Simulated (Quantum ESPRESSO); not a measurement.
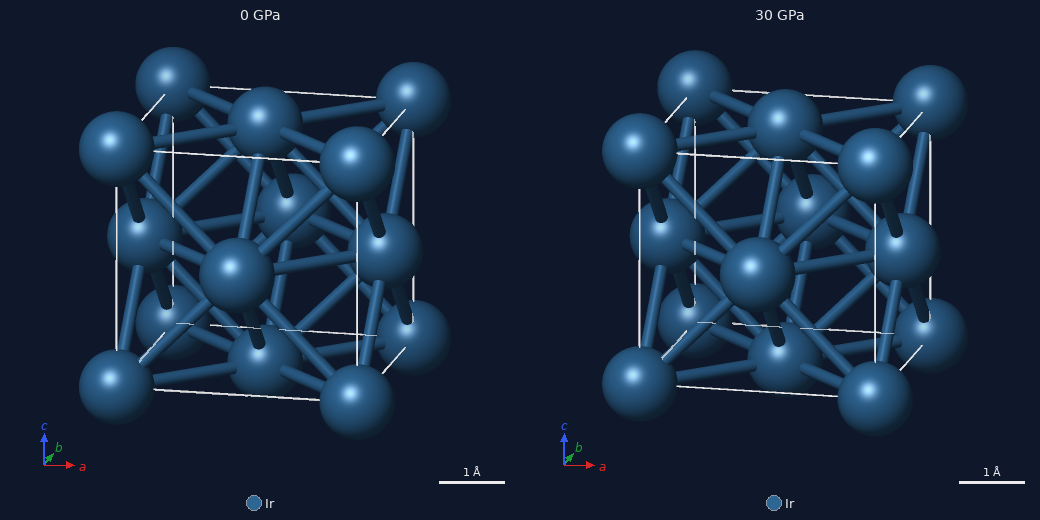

Ir, face-centred cubic (Cu type), space group Fm-3m (No. 225), relaxed (cell and atoms) under a series of hydrostatic pressures; the conventional cell is drawn at the lowest and the highest, to one scale (sticks follow a distance rule). The start was a measured structure from the Crystallography Open Database.

Alike in all runs: Quantum ESPRESSO 7.5; functional PBEsol; potentials SSSP 1.3 efficiency PBE; cutoff 857 eV; k mesh 12 × 12 × 12 on the run's cell of 1 atom; occupations fermi-dirac, width 0.05 eV; no spin polarisation; no spin-orbit coupling.

```tsv
pressure (GPa)	volume (Å³/atom)	a (Å)
0.0	14.037	3.829
2.0	13.967	3.823
4.9	13.865	3.813
9.9	13.704	3.799
19.8	?	?
29.7	13.155	3.747
```

**What equation of state do the given rows imply, and what volume does it predict for the missing row?**

The fit gives V0 = 14.04 Å³/atom, B0 = 390 GPa and B0′ = 5.0, which puts the volume at 19.8 GPa at 13.41 Å³/atom. The run gave volume 13.414 Å³/atom; a 3.772 Å.

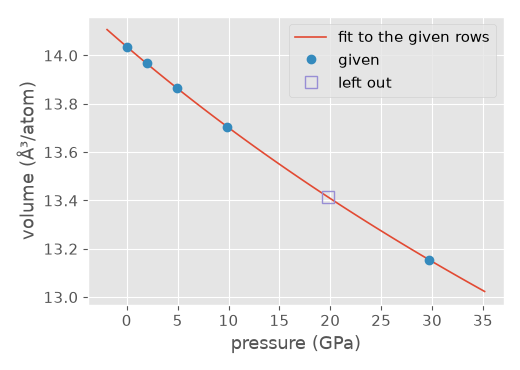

Volume against pressure, with the fit. The structure was kept in its own symmetry, so a change to another phase within this range wouldn't be seen.

Caveat: the potentials were made for another functional, which shifts forces and pressure; spin-orbit coupling is left out, which matters for Ir, if less for volumes and forces than for levels.

Cost: 6 timed runs behind this (PBEsol cell relaxation) took 35 to 56 s of wall time each (median 46 s), on one thread of Arm Neoverse V1. Launch command: `OMP_NUM_THREADS=1 pw.x -in pw.in > pw.out`. The hosts were shared with other jobs.
